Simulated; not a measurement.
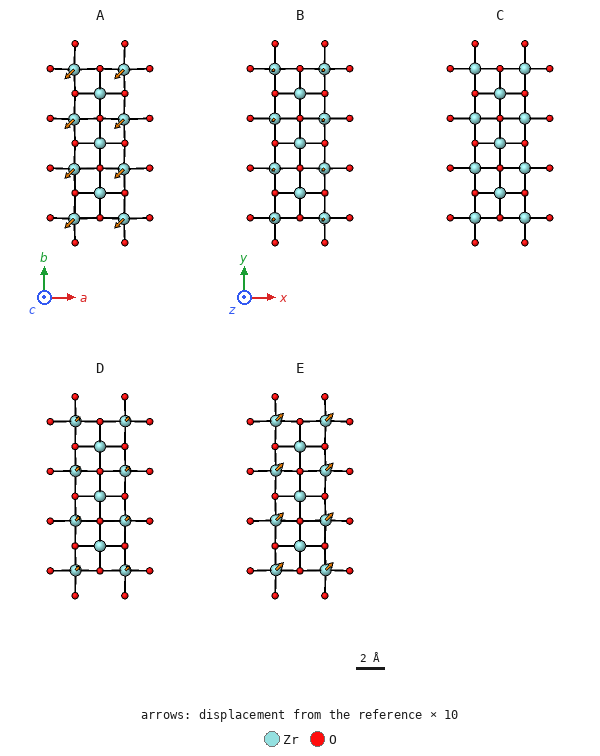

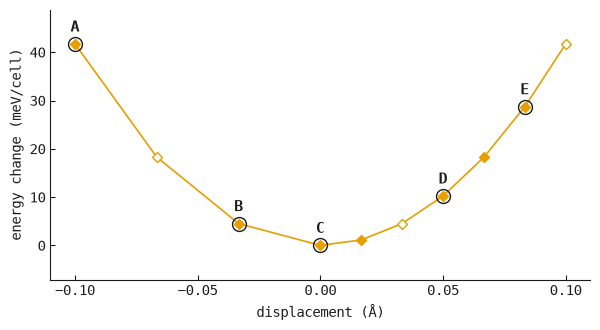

A scan of a crystal of ZrO$_{2}$ (P4_2/nmc): a Zr atom (one in each cell of 6 atoms) is moved along Cartesian [1 1 0], all else fixed. The lettered frames are marked on the plot. Hollow markers are points alike by symmetry, not computed again. Style: ball-and-stick. Shown: the cell of the calculation, repeated 1 × 3 × 2 with one cell outlined, along the c axis. Orange arrows: displacements from the reference.

All numbers below come from DFT PBE, scalar-relativistic, plane waves, PAW. (plane-wave cutoff 420 eV; k-point mesh 6 × 6 × 6; occupations gaussian; smearing width 0.05 eV; no spin polarisation). Energies (free energies at the smearing named) are counted from the cell as listed in its source, which wasn't relaxed.

**Describe the profile.**

The lowest computed point lies at the displacement 0.00 Å (0.0 meV/cell). The end points stand at 41.7 meV/cell (−0.10 Å) and 41.7 meV/cell (0.10 Å). A fit over the points gives a curvature at zero of about 8.2 eV/Å². The well is symmetric. At the highest point the shortest interatomic distance is 2.02 Å, against 2.08 Å in the reference. The distortion takes the space group from P4_2/nmc to C2.

The computed points:

```
displacement (Å)  energy change (meV/cell)
         −0.1000                      41.7
         −0.0667                      18.3
         −0.0333                       4.5
          0.0000                       0.0
          0.0167                       1.1
          0.0333                       4.5
          0.0500                      10.2
          0.0667                      18.3
          0.0833                      28.7
          0.1000                      41.7
```

Points that are alike by symmetry were computed once.

Cost: 7 of the runs behind this (PBE single point; inputs of 6 atoms) took 0.67 to 2.1 s of wall time each (median 1.4 s), on 2 threads of AMD EPYC 9R45 (Zen 5). Launch command: `dft run input.yaml --threads 2 --pin off --max-ram 5120MiB --backend cpu --events-out ev --progress --plain --runs-dir out`. The hosts were shared, and the program was a development build.
